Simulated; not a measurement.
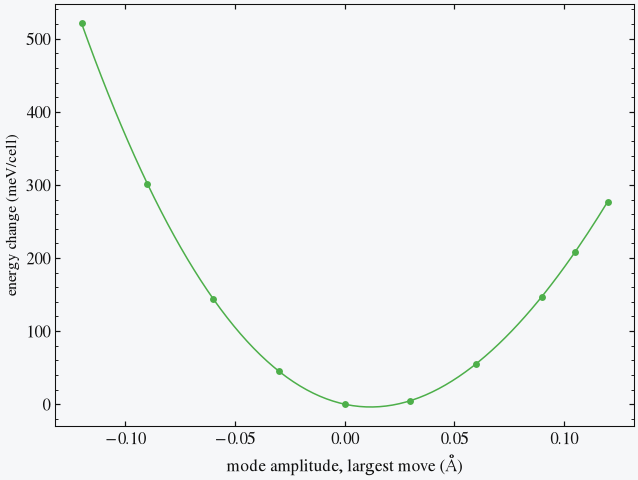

The plot gives the computed energy change against mode amplitude.

Computed with an electronic-structure code: a normal mode of the cell frozen into a crystal at growing amplitude, by plane-wave density functional theory with PAW datasets, free energies less that of the undisturbed cell, pressure positive in compression; scalar-relativistic. Level: PBEsol, no spin polarisation.

Q: For which of these solids was it computed?
A. P, Pmna (No. 53), 132.5 Å³/atom
B. Ge, P6_3/mmc (No. 194), 22.8 Å³/atom
C. AlRu, Pm-3m (No. 221), 13.2 Å³/atom

A: A, P: energy change from 0.0 meV/cell to 520.8 meV/cell. The others give: Ge, energy change from 0.0 meV/cell to 20.8 meV/cell; AlRu, energy change from 0.0 meV/cell to 497.7 meV/cell.

For P, limits of the calculation: reference crystal is not relaxed.

Time and hardware: 28 of the runs behind this (PBEsol single point; inputs of 4 atoms) needed 2.5 to 54 s of wall time each (median 12 s), on 1 to 2 threads of various AMD EPYC and Intel Xeon processors. The hosts were shared, so the times are rough. The program was a development build.
